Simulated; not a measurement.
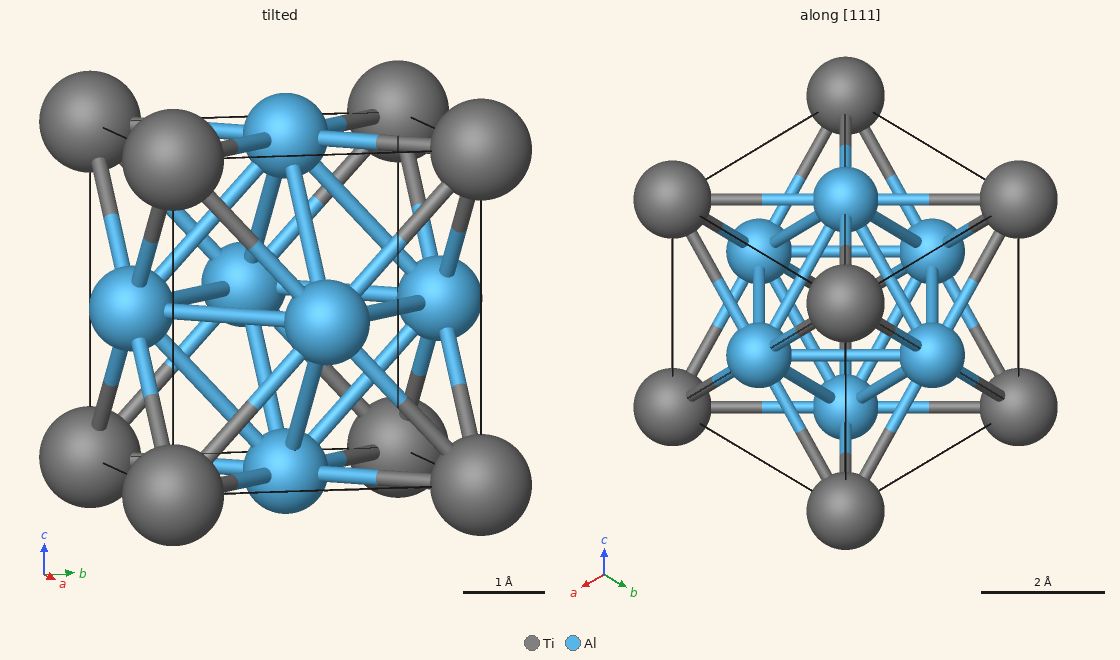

Drawn in the ball-and-stick manner and seen slightly off an axis and along [111]. The frame is the conventional unit cell; atoms at its boundary are shown with their periodic copies.

Explain the picture.

The formula is TiAl$_{3}$. It belongs to space group P4/mmm (No. 123) and has a primitive tetragonal lattice. In the cell are 1 Ti, 3 Al, which makes 1 formula unit. Numbers of contacts at bonding distance: Ti 12 and Al 12.

The structure comes from a structure listed in the Materials Project. Later steps of the study changed the cell or its atoms. A calculation with the program used it as input.

At this level of theory the cell isn't at rest (stretched, at -5 GPa), so its distances can differ from those at equilibrium, the more so the softer the solid.

The PBE single point behind this (4 atoms in its input) took 7.9 s (wall time) on one thread of AMD EPYC 9B14 (Zen 4), with a peak memory of 0.57 GiB. The host was shared, so the time is rough. The program was a development build.
